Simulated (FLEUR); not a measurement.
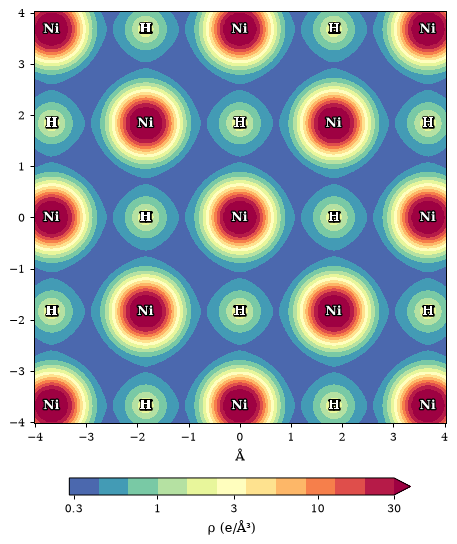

Figure. NiH. Electron density on the (010) plane of the conventional cell.

Space group Fm-3m; a structure from a database of computed crystals, not necessarily the ambient phase; spin-polarised.

Computed with Kohn-Sham DFT of a periodic cell, PBE, all-electron in FLEUR MaX-R8.1 (later development tree).

Describe what can be read from this map.

Answer.
- Atoms in the plane: Ni and H.
- Ni–H (1.84 Å): the density is about 0.57 e/Å³ at the midpoint.
- Between the atoms the lowest density in this plane is 0.28 e/Å³.

Timing: the PBE single point behind this (2 atoms in its input) took 2 min on one thread of Arm Neoverse V1. The command was `inpgen -f crystal.txt -profile fastHighL; fleur_MPI`. The host was shared, so the time is rough.
